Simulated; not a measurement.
**Geometry relaxation of Si (part 2 of 2)**

Continued. System: Si (slab, 24 atoms in the cell). Method: DFT PBE+D3(BJ), scalar-relativistic, plane waves, PAW, no spin polarisation; cutoff 420 eV, 6×6×1 k-mesh, Gaussian smearing of 0.05 eV. The structure derives from an entry of the Crystallography Open Database. The input holds or restrains some coordinates. It belongs to a series of runs on one base structure; here: clean slab, lower half held.

Geometry of the input (Å; fractional positions):
```
7.6672  0.0000  0.0000
-3.8336  6.6400  0.0000
0.0000  0.0000  24.0428
Si 0.6667  0.3333  0.3535
Si 0.6667  0.8333  0.3535
Si 0.1667  0.3333  0.3535
Si 0.1667  0.8333  0.3535
Si 0.5000  0.5000  0.3861
Si 0.5000  0.0000  0.3861
Si 0.0000  0.5000  0.3861
Si 0.0000  0.0000  0.3861
Si 0.0000  0.5000  0.4837
Si 0.0000  0.0000  0.4837
Si 0.5000  0.5000  0.4837
Si 0.5000  0.0000  0.4837
Si 0.8333  0.6667  0.5163
Si 0.8333  0.1667  0.5163
Si 0.3333  0.6667  0.5163
Si 0.3333  0.1667  0.5163
Si 0.3333  0.6667  0.6139
Si 0.3333  0.1667  0.6139
Si 0.8333  0.6667  0.6139
Si 0.8333  0.1667  0.6139
Si 0.1667  0.8333  0.6465
Si 0.1667  0.3333  0.6465
Si 0.6667  0.8333  0.6465
Si 0.6667  0.3333  0.6465
```

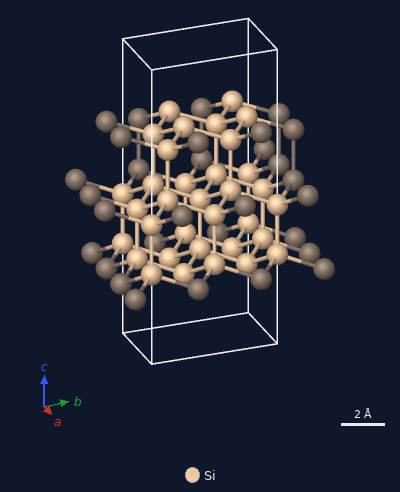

Fig. 1: The geometry at step 3 of the log (ball-and-stick view of the cell of the calculation, with the vacuum cut short, seen slightly off an axis; neighbours outside the cell are drawn fainter).

**Output, continued**
```
--- Band table (eV; the first three rows and the last of 7) ---
  k-point 0: bands = ["-12.2328", "-11.4235", "-10.4970", "-9.9913", "-9.9913", "-9.9913", "-9.4494", "-9.4494", "-9.4494", "-8.5863", "-8.5863", "-8.5863", "-7.5808", "-7.5808", "-7.5808", "-7.2661", "-7.2661", "-7.2661", "-6.9556", "-6.9556", "-6.9556", "-6.3769", "-4.0869", "-3.6137", "-3.6137", "-3.6137", "-3.2504", "-3.2504", "-3.2504", "-3.1848", "-3.1848", "-3.1848", "-2.5781", "-2.5781", "-2.5781", "-1.9397", "-1.9397", "-1.9397", "-1.5940", "-1.5940", "-1.1435", "-1.1435", "-1.1179", "-0.9747", "-0.9747", "-0.9747", "-0.6441", "-0.6441", "-0.4208", "-0.4208", "-0.4208", "0.4441", "0.4580", "0.4580", "0.4580", "1.1463", "1.1463", "1.1463", "1.2154", "1.7869", "1.7869", "1.7869", "1.8842", "1.8842", "1.8842", "2.0738", "2.4206", "2.5315", "2.5315", "2.8929", "2.8929", "3.1375"]
  k-point 1: bands = ["-12.1516", "-11.3427", "-10.4155", "-10.3808", "-10.0569", "-10.0569", "-9.6609", "-9.4403", "-9.4403", "-8.7527", "-8.5620", "-8.5620", "-7.5662", "-7.5662", "-7.4767", "-7.2470", "-7.2470", "-6.9585", "-6.6924", "-6.6924", "-6.3384", "-6.2345", "-4.0678", "-3.9740", "-3.7704", "-3.7704", "-3.5105", "-3.5105", "-3.2763", "-3.2763", "-3.1154", "-2.9696", "-2.7020", "-2.7020", "-2.5108", "-2.3939", "-2.3939", "-2.2645", "-1.8746", "-1.7839", "-1.7613", "-1.3373", "-1.2862", "-1.1120", "-0.9521", "-0.8663", "-0.8663", "-0.7563", "-0.3675", "-0.3675", "-0.1926", "0.4583", "0.5419", "1.0186", "1.0186", "1.2140", "1.6082", "1.6082", "1.6936", "1.7329", "1.9324", "1.9324", "2.0097", "2.2832", "2.3329", "2.3329", "2.4619", "2.7144", "2.8619", "3.0419", "3.1611", "3.2199"]
  k-point 2: bands = ["-11.9101", "-11.1027", "-10.9864", "-10.1982", "-10.1731", "-10.1602", "-10.1602", "-9.4558", "-9.4558", "-9.2613", "-8.5129", "-8.5129", "-7.5655", "-7.5655", "-6.9479", "-6.9479", "-6.8719", "-6.3129", "-6.3129", "-6.2630", "-5.9993", "-5.1513", "-4.2875", "-4.1566", "-4.1133", "-4.1133", "-3.9444", "-3.9444", "-3.6058", "-3.6058", "-3.3718", "-3.1715", "-3.1715", "-2.9116", "-2.8984", "-2.8435", "-2.5929", "-2.5929", "-2.4070", "-2.3136", "-2.1823", "-1.6851", "-1.6285", "-1.0479", "-0.9792", "-0.8207", "-0.7503", "-0.7503", "-0.3528", "-0.3528", "-0.1120", "0.2162", "0.7807", "1.4604", "1.6545", "1.8919", "1.8919", "1.9443", "2.0865", "2.3148", "2.3675", "2.3675", "2.4071", "2.7918", "2.7918", "3.0513", "3.0513", "3.2109", "3.4579", "3.4579", "3.5636", "3.7531"]
  k-point 6: bands = ["-11.2826", "-11.2826", "-11.2826", "-10.4830", "-10.4830", "-10.4830", "-9.5454", "-9.5454", "-9.5454", "-9.2030", "-9.1756", "-8.0172", "-7.7252", "-7.3647", "-7.1711", "-6.4702", "-6.4702", "-6.4702", "-5.2038", "-5.2038", "-5.2038", "-4.7044", "-4.6826", "-4.4662", "-4.4662", "-4.4662", "-4.4203", "-4.1604", "-4.1604", "-4.1604", "-3.2781", "-3.2781", "-3.2781", "-2.8841", "-2.8393", "-2.7653", "-2.7653", "-2.7653", "-2.6494", "-2.6494", "-2.6494", "-2.4452", "-2.4452", "-2.4452", "-0.9838", "-0.4974", "-0.4974", "-0.4974", "-0.3056", "-0.1020", "-0.1020", "-0.1020", "2.0474", "2.1611", "2.1796", "2.1796", "2.1796", "2.8293", "2.8293", "2.8293", "3.1793", "3.1793", "3.1793", "3.2494", "3.2494", "3.2494", "3.4218", "3.5604", "3.5604", "3.5604", "3.7781", "3.7781"]
--- Relaxed structure (4 steps of the walk, 4 accepted, 0 SCFs on fresh bases) ---
  F+E_penalty+E_count = -15256.31344422 eV   max|allowed force component| = 1.705e-2 eV/Å
  atoms:
    - { symbol: Si, position: [0.6666666666666666, 0.33333333333333337, 0.353536758] }
    - { symbol: Si, position: [0.6666666666666666, 0.8333333333333334, 0.353536758] }
    - { symbol: Si, position: [0.16666666666666666, 0.33333333333333337, 0.353536758] }
    - { symbol: Si, position: [0.16666666666666669, 0.8333333333333334, 0.353536758] }
    - { symbol: Si, position: [0.5, 0.49999999999999994, 0.38608414510000005] }
    - { symbol: Si, position: [0.5, 0.0, 0.38608414510000005] }
    - { symbol: Si, position: [-2.7755575615628914e-17, 0.49999999999999994, 0.38608414510000005] }
    - { symbol: Si, position: [0.0, 0.0, 0.38608414510000005] }
    - { symbol: Si, position: [-2.7755575615628914e-17, 0.49999999999999994, 0.4837263064] }
    - { symbol: Si, position: [0.0, 0.0, 0.4837263064] }
    - { symbol: Si, position: [0.5, 0.49999999999999994, 0.4837263064] }
    - { symbol: Si, position: [0.5, 0.0, 0.4837263064] }
    - { symbol: Si, position: [0.8333333333333333, 0.6666666666666666, 0.5153215696183768] }
    - { symbol: Si, position: [0.8333333333333334, 0.16666666666666666, 0.5153215696183768] }
    - { symbol: Si, position: [0.33333333333333337, 0.6666666666666666, 0.5153215696183768] }
    - { symbol: Si, position: [0.33333333333333337, 0.16666666666666666, 0.5153215696183768] }
    - { symbol: Si, position: [0.33333333333333337, 0.6666666666666666, 0.6152882558793026] }
    - { symbol: Si, position: [0.33333333333333337, 0.16666666666666666, 0.6152882558793026] }
    - { symbol: Si, position: [0.8333333333333333, 0.6666666666666666, 0.6152882558793026] }
    - { symbol: Si, position: [0.8333333333333334, 0.16666666666666666, 0.6152882558793026] }
    - { symbol: Si, position: [0.16666666666666669, 0.8333333333333334, 0.6436464756818585] }
    - { symbol: Si, position: [0.16666666666666666, 0.33333333333333337, 0.6436464756818585] }
    - { symbol: Si, position: [0.6666666666666666, 0.8333333333333334, 0.6436464756818585] }
    - { symbol: Si, position: [0.6666666666666666, 0.33333333333333337, 0.6436464756818585] }
```

**Trajectory as extended XYZ (Å, eV, eV/Å), 4 frames, from step=1 to step=4**
```
24
Lattice="7.6672 0.0000 0.0000 -3.8336 6.6400 0.0000 0.0000 0.0000 24.0428" Properties=species:S:1:pos:R:3:forces:R:3 step=1 energy=-15256.18369
Si    3.8336    2.2133    8.5000    0.0000   0.0000   0.4635
Si    1.9168    5.5333    8.5000    0.0000   0.0000   0.4635
Si    0.0000    2.2133    8.5000    0.0000   0.0000   0.4635
Si   -1.9168    5.5333    8.5000    0.0000   0.0000   0.4635
Si    1.9168    3.3200    9.2825    0.0000   0.0000  -0.7378
Si    3.8336    0.0000    9.2825    0.0000   0.0000  -0.7378
Si   -1.9168    3.3200    9.2825    0.0000   0.0000  -0.7378
Si    0.0000    0.0000    9.2825    0.0000   0.0000  -0.7378
Si   -1.9168    3.3200   11.6301    0.0000   0.0000   0.4105
Si    0.0000    0.0000   11.6301    0.0000   0.0000   0.4105
Si    1.9168    3.3200   11.6301    0.0000   0.0000   0.4105
Si    3.8336    0.0000   11.6301    0.0000   0.0000   0.4105
Si    3.8336    4.4267   12.4126    0.0000   0.0000  -0.4105
Si    5.7504    1.1067   12.4126    0.0000   0.0000  -0.4105
Si    0.0000    4.4267   12.4126    0.0000   0.0000  -0.4105
Si    1.9168    1.1067   12.4126    0.0000   0.0000  -0.4105
Si    0.0000    4.4267   14.7602    0.0000   0.0000   0.7378
Si    1.9168    1.1067   14.7602    0.0000   0.0000   0.7378
Si    3.8336    4.4267   14.7602    0.0000   0.0000   0.7378
Si    5.7504    1.1067   14.7602    0.0000   0.0000   0.7378
Si   -1.9168    5.5333   15.5428    0.0000   0.0000  -0.4635
Si    0.0000    2.2133   15.5428    0.0000   0.0000  -0.4635
Si    1.9168    5.5333   15.5428    0.0000   0.0000  -0.4635
Si    3.8336    2.2133   15.5428    0.0000   0.0000  -0.4635
24
Lattice="7.6672 0.0000 0.0000 -3.8336 6.6400 0.0000 0.0000 0.0000 24.0428" Properties=species:S:1:pos:R:3:forces:R:3 step=2 energy=-15256.29610
Si    3.8336    2.2133    8.5000    0.0000   0.0000   0.4550
Si    1.9168    5.5333    8.5000    0.0000   0.0000   0.4550
Si    0.0000    2.2133    8.5000    0.0000   0.0000   0.4550
Si   -1.9168    5.5333    8.5000    0.0000   0.0000   0.4550
Si    1.9168    3.3200    9.2825    0.0000   0.0000  -0.7502
Si    3.8336    0.0000    9.2825    0.0000   0.0000  -0.7502
Si   -1.9168    3.3200    9.2825    0.0000   0.0000  -0.7502
Si    0.0000    0.0000    9.2825    0.0000   0.0000  -0.7502
Si   -1.9168    3.3200   11.6301    0.0000   0.0000   0.3140
Si    0.0000    0.0000   11.6301    0.0000   0.0000   0.3140
Si    1.9168    3.3200   11.6301    0.0000   0.0000   0.3140
Si    3.8336    0.0000   11.6301    0.0000   0.0000   0.3140
Si    3.8336    4.4267   12.3928    0.0000   0.0000  -0.1779
Si    5.7504    1.1067   12.3928    0.0000   0.0000  -0.1779
Si    0.0000    4.4267   12.3928    0.0000   0.0000  -0.1779
Si    1.9168    1.1067   12.3928    0.0000   0.0000  -0.1779
Si    0.0000    4.4267   14.7655    0.0000   0.0000   0.2906
Si    1.9168    1.1067   14.7655    0.0000   0.0000   0.2906
Si    3.8336    4.4267   14.7655    0.0000   0.0000   0.2906
Si    5.7504    1.1067   14.7655    0.0000   0.0000   0.2906
Si   -1.9168    5.5333   15.4773    0.0000   0.0000  -0.1317
Si    0.0000    2.2133   15.4773    0.0000   0.0000  -0.1317
Si    1.9168    5.5333   15.4773    0.0000   0.0000  -0.1317
Si    3.8336    2.2133   15.4773    0.0000   0.0000  -0.1317
24
Lattice="7.6672 0.0000 0.0000 -3.8336 6.6400 0.0000 0.0000 0.0000 24.0428" Properties=species:S:1:pos:R:3:forces:R:3 step=3 energy=-15256.31344
Si    3.8336    2.2133    8.5000    0.0000   0.0000   0.4456
Si    1.9168    5.5333    8.5000    0.0000   0.0000   0.4456
Si    0.0000    2.2133    8.5000    0.0000   0.0000   0.4456
Si   -1.9168    5.5333    8.5000    0.0000   0.0000   0.4456
Si    1.9168    3.3200    9.2825    0.0000   0.0000  -0.7543
Si    3.8336    0.0000    9.2825    0.0000   0.0000  -0.7543
Si   -1.9168    3.3200    9.2825    0.0000   0.0000  -0.7543
Si    0.0000    0.0000    9.2825    0.0000   0.0000  -0.7543
Si   -1.9168    3.3200   11.6301    0.0000   0.0000   0.3254
Si    0.0000    0.0000   11.6301    0.0000   0.0000   0.3254
Si    1.9168    3.3200   11.6301    0.0000   0.0000   0.3254
Si    3.8336    0.0000   11.6301    0.0000   0.0000   0.3254
Si    3.8336    4.4267   12.3898    0.0000   0.0000   0.0034
Si    5.7504    1.1067   12.3898    0.0000   0.0000   0.0034
Si    0.0000    4.4267   12.3898    0.0000   0.0000   0.0034
Si    1.9168    1.1067   12.3898    0.0000   0.0000   0.0034
Si    0.0000    4.4267   14.7932    0.0000   0.0000  -0.0031
Si    1.9168    1.1067   14.7932    0.0000   0.0000  -0.0031
Si    3.8336    4.4267   14.7932    0.0000   0.0000  -0.0031
Si    5.7504    1.1067   14.7932    0.0000   0.0000  -0.0031
Si   -1.9168    5.5333   15.4750    0.0000   0.0000  -0.0171
Si    0.0000    2.2133   15.4750    0.0000   0.0000  -0.0171
Si    1.9168    5.5333   15.4750    0.0000   0.0000  -0.0171
Si    3.8336    2.2133   15.4750    0.0000   0.0000  -0.0171
24
Lattice="7.6672 0.0000 0.0000 -3.8336 6.6400 0.0000 0.0000 0.0000 24.0428" Properties=species:S:1:pos:R:3:forces:R:3 step=4 energy=-15256.31344
Si    3.8336    2.2133    8.5000    0.0000   0.0000   0.4456
Si    1.9168    5.5333    8.5000    0.0000   0.0000   0.4456
Si    0.0000    2.2133    8.5000    0.0000   0.0000   0.4456
Si   -1.9168    5.5333    8.5000    0.0000   0.0000   0.4456
Si    1.9168    3.3200    9.2825    0.0000   0.0000  -0.7544
Si    3.8336    0.0000    9.2825    0.0000   0.0000  -0.7544
Si   -1.9168    3.3200    9.2825    0.0000   0.0000  -0.7544
Si    0.0000    0.0000    9.2825    0.0000   0.0000  -0.7544
Si   -1.9168    3.3200   11.6301    0.0000   0.0000   0.3254
Si    0.0000    0.0000   11.6301    0.0000   0.0000   0.3254
Si    1.9168    3.3200   11.6301    0.0000   0.0000   0.3254
Si    3.8336    0.0000   11.6301    0.0000   0.0000   0.3254
Si    3.8336    4.4267   12.3898    0.0000   0.0000   0.0034
Si    5.7504    1.1067   12.3898    0.0000   0.0000   0.0034
Si    0.0000    4.4267   12.3898    0.0000   0.0000   0.0034
Si    1.9168    1.1067   12.3898    0.0000   0.0000   0.0034
Si    0.0000    4.4267   14.7932    0.0000   0.0000  -0.0030
Si    1.9168    1.1067   14.7932    0.0000   0.0000  -0.0030
Si    3.8336    4.4267   14.7932    0.0000   0.0000  -0.0030
Si    5.7504    1.1067   14.7932    0.0000   0.0000  -0.0030
Si   -1.9168    5.5333   15.4750    0.0000   0.0000  -0.0171
Si    0.0000    2.2133   15.4750    0.0000   0.0000  -0.0171
Si    1.9168    5.5333   15.4750    0.0000   0.0000  -0.0171
Si    3.8336    2.2133   15.4750    0.0000   0.0000  -0.0171
```

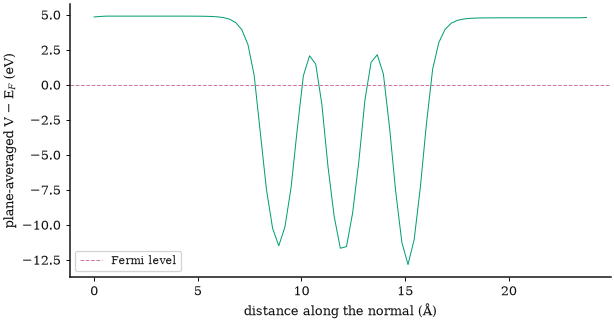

Fig. 2: Plane average of the electrostatic potential energy of an electron across the cell, from the Fermi level. The vacuum level lies 4.79 eV above the Fermi level on the upper side and 4.91 eV on the lower.

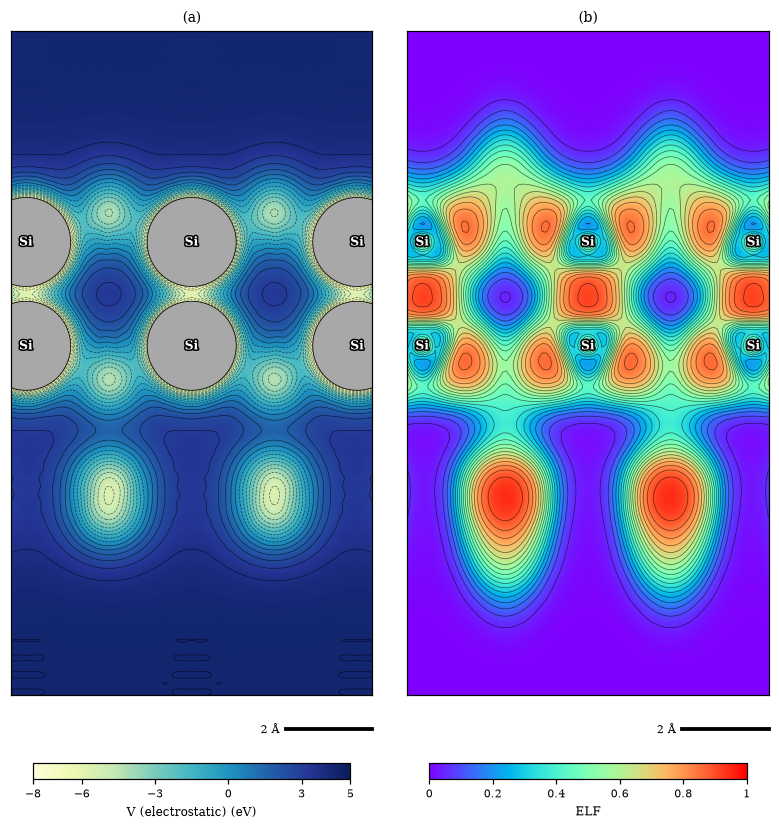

Fig. 3: (a) electrostatic potential energy of an electron; (b) ELF on the (100) plane of the calculation cell, a cut from vacuum to vacuum. Grey discs, where drawn, cover atomic cores. Atoms in the plane: Si. Si–Si (2.40 Å): the ELF peaks at about 0.90 between the atoms (localised, shared-pair bonding). The plotted fields are those of the smooth pseudo-waves, so they aren't physical inside the PAW spheres.

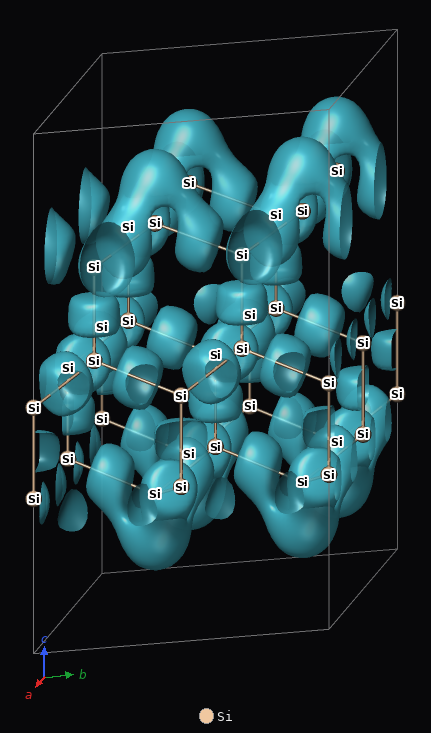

Fig. 4: Isosurface of the electron localisation function at 0.75 (cyan), seen slightly off an axis. Only the valence region is drawn (cores and ρ < 0.01 e/Å³ removed). Sticks mark near contacts. Along the contacts the grid gives the following. Si–Si (2.32 Å): the ELF peaks at about 0.95 between the atoms, which marks localised, shared-pair bonding. Si–Si (2.40 Å): the ELF peaks at about 0.90 between the atoms, which marks a covalent bond.

**Results in brief**

- outcome: converged under the restraints of the input
- electrons treated: 96
- free energy: −15256.3134 eV
- work function, top face: 4.79 eV
- work function, bottom face: 4.91 eV
- Fermi energy: −0.524 eV
- gap on the k-point mesh: none (metallic)
- final volume: 1224.02 Å³
- work function (upper face): 4.79 eV
- largest force (length of the vector) at the end, held atoms and coordinates included: 0.754 eV/Å
- wall time: 69 s (CPU time 4.5 min)
- peak memory: 2.1 GiB
